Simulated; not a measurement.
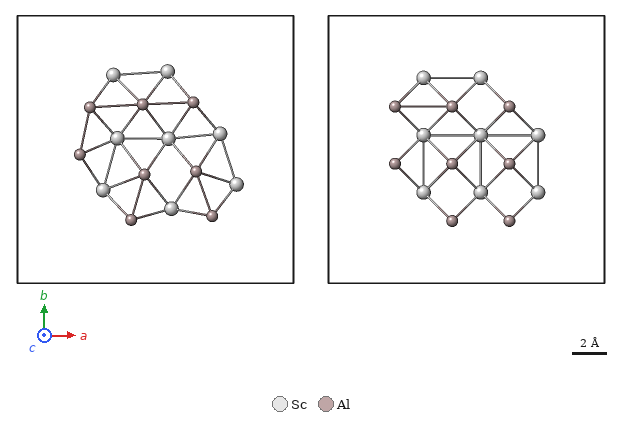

Two geometries of a wire of composition ScAl, drawn at one scale. One is the start of a relaxation, the other its converged end. Style: ball-and-stick. Shown: the 2 repeat of the cell, with the vacuum cut short, along the c axis.

Method: DFT PBE, scalar-relativistic, plane waves, PAW. (plane-wave cutoff 420 eV; k-point mesh 1 × 1 × 16; occupations gaussian; smearing width 0.05 eV; no spin polarisation; cell relaxed at fixed a, b, alpha, beta, gamma; force threshold 0.02 eV/Å; at most 45 steps)

**Which one is relaxed?**

The left one is the relaxed one. Case: wire along [0 0 1], 16 atoms a period. The atom that moves furthest relative to the layer's centre is a Sc atom (0.97 Å). By element the largest moves are Sc 0.97 Å, Al 0.86 Å. Along the periodic axis the drawn cell goes c 6.758 → 6.161 Å (−8.8 %). Near-neighbour distances that change, for instance: Sc–Sc 3.379 → 4.185 Å, Sc–Sc 3.379 → 4.134 Å, Sc–Sc 3.379 → 4.100 Å, Sc–Sc 3.379 → 3.973 Å. Among the angles between lasting bonds that change: Sc–Al–Sc 70.5° → 92.8°, Sc–Al–Sc 70.5° → 91.8°, Sc–Al–Sc 109.5° → 128.1°. The energy falls by 0.758 eV per cell of the calculation in 18 accepted moves (21 points after the start). The largest force component goes from 0.63 to 0.0031 eV/Å. The line search rejected the trial steps at points 5, 17 of the run, counted from 0. At 1 point the geometry stayed and the basis and grid were re-selected for the new cell (energy shift of 4.2 meV per cell of the calculation at most each time). The run took 8.7 min on 4 threads of Arm Neoverse V2, with other jobs on the host, peak memory 2 GiB.
